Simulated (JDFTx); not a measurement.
## AgBr: 7 runs along one coordinate

System: AgBr (Fm-3m, 2 atoms in the cell).
Method: Kohn-Sham DFT of a periodic cell, LDA, PseudoDojo-SR-LDA-0.4.1-standard, no spin polarisation (JDFTx 1.7.0 (patched build)).

The 7 runs differ only in the geometry, by an even scaling of the cell at fixed fractional positions. The structure derives from an entry of the Crystallography Open Database.

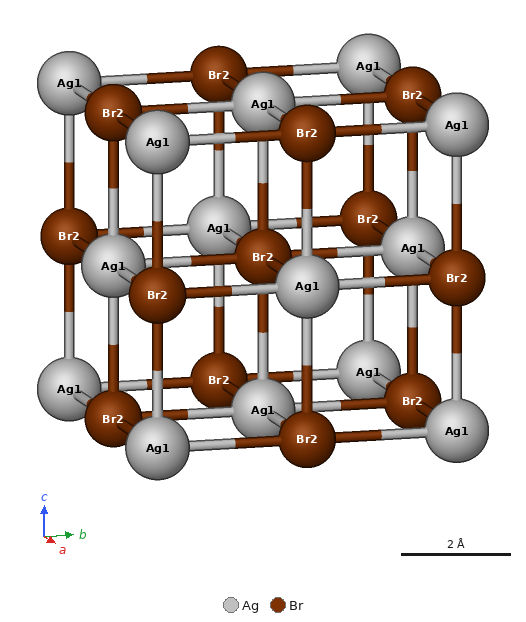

Figure 1. The structure of run 4 (ball-and-stick view of the cell 4 times as large as that of the calculation, set on its symmetry axes, seen slightly off an axis; atoms are numbered from 1 in the order of the input). An atom can appear more than once, as a periodic image.

### Input of run 4
```
lattice Face-Centered Cubic 10.8475948732
coords-type Lattice
ion Ag     0.0000000000     0.0000000000     0.0000000000 1
ion Br     0.5000000000     0.5000000000     0.5000000000 1

ion-species pseudo/Ag.upf
ion-species pseudo/Br.upf
elec-cutoff 43 344
elec-ex-corr lda-PW
kpoint-folding 8 8 8
elec-smearing Fermi 0.0018374661
elec-n-bands 19
electronic-SCF nIterations 100 energyDiffThreshold 1e-09
electronic-minimize nIterations 30 energyDiffThreshold 1e-7
forces-output-coords Cartesian

dump-name run.$VAR
dump End Ecomponents EigStats BandEigs Kpoints Forces Stress
```

Command:
```bash
jdftx -c 1 -i AgBr.in -o AgBr.out
```

Lattice vectors (Å) and fractional positions of run 4:
```
   0.000000    2.870150    2.870150
   2.870150    0.000000    2.870150
   2.870150    2.870150    0.000000
Ag  0.000000  0.000000  0.000000
Br  0.500000  0.500000  0.500000
```

Run 3 has the same physical settings and fractional positions; its lattice vectors (Å) are:
```
   0.000000    2.850887    2.850887
   2.850887    0.000000    2.850887
   2.850887    2.850887    0.000000
```

### Results, with one run withheld

| run | volume per atom (Å³) | free energy per atom, from the lowest run given (meV) | pressure (GPa) | gap on the mesh (eV) |
| --- | --- | --- | --- | --- |
| 1 | 22.225 | 0.00 | −1.28 | 0.38 |
| 2 | 22.698 | 5.45 | −2.41 | 0.37 |
| 3 | 23.171 | ? | ? | ? |
| 4 | 23.644 | 25.26 | −4.24 | 0.38 |
| 5 | 24.116 | 38.86 | −4.98 | 0.38 |
| 6 | 24.589 | 54.51 | −5.62 | 0.38 |
| 7 | 25.062 | 71.91 | −6.18 | 0.39 |

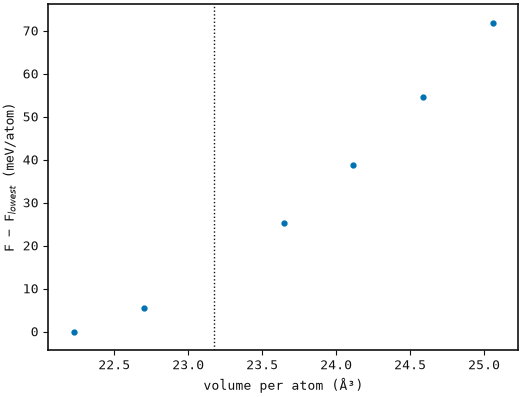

Figure 2. Free energy per atom of the runs given; the dotted line marks run 3.

Estimate the energy of run 3 from the others.

A cubic polynomial in V^(−2/3) (the Birch–Murnaghan form), fitted to the 6 runs given, misses them by at most 0.01 meV per atom. With x = V^(−2/3) − 0.12124 Å⁻², it reads F = 26.446 − 7879 x + 5.257e+05 x² + 3.1871e+06 x³ (meV per atom). At run 3 it gives 14.00 meV per atom, and the run itself gives 14.00. The slope of the fit gives a pressure −dF/dV of −3.38 GPa there, and the run prints −3.39 GPa. The fit has no minimum inside this range.

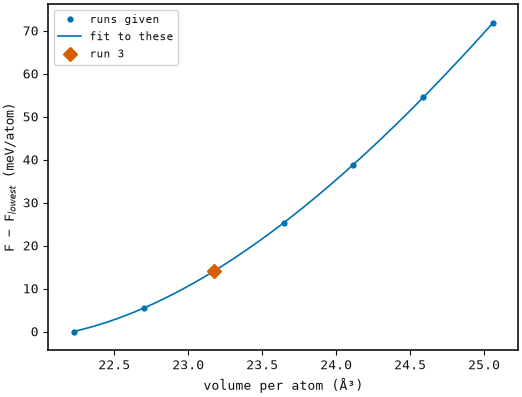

Figure 3. The fit and the withheld run.

### Some lines of the output (run 3)
```
[...]
unit cell volume = 312.728
     Etot =     -161.2460177562007573
        F =     -161.2460248475206015
	HOMO-LUMO gap: +0.013719
	Optical gap  : +0.087412 at state 0 ( [ +0.000000 +0.000000 +0.000000 ] spin 0 )
```

Timing: 7 timed runs behind this (LDA equation of state; inputs of 2 atoms) took 35 to 38 s of wall time each (median 36 s), on one thread of AMD EPYC 9R45 (Zen 5). The hosts were shared with other jobs, which can slow a run.
